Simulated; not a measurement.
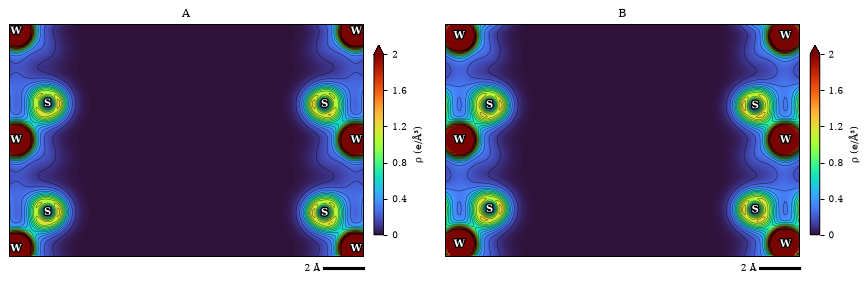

WS2. The valence electron density of two cells that differ in size, on the (110) plane of each (indices in the axes of the calculation cell), at one length scale and on one colour scale; one has 44.2 and the other 50.1 Å³ an atom.

Method: DFT PBEsol+D3(BJ), scalar-relativistic, plane waves, PAW.

Q: Which panel shows the smaller cell, and what does the compression change?

A: Panel B is the smaller cell, by 12 % in volume. From the larger cell to the smaller, one W–S contact goes from 2.45 to 2.35 Å, and the density at its midpoint from 0.59 to 0.7 e/Å³; the pressure goes from −2.8 to 6 GPa; the Kohn–Sham gap goes from 1.9 eV to 2.1 eV.

Time and hardware: of two timed runs behind this (PBEsol+D3(BJ) single point), the shorter took 11 s of wall time and the longer 12 s, on one thread of Intel Xeon 6975P-C (Granite Rapids). Shared hosts; development build.
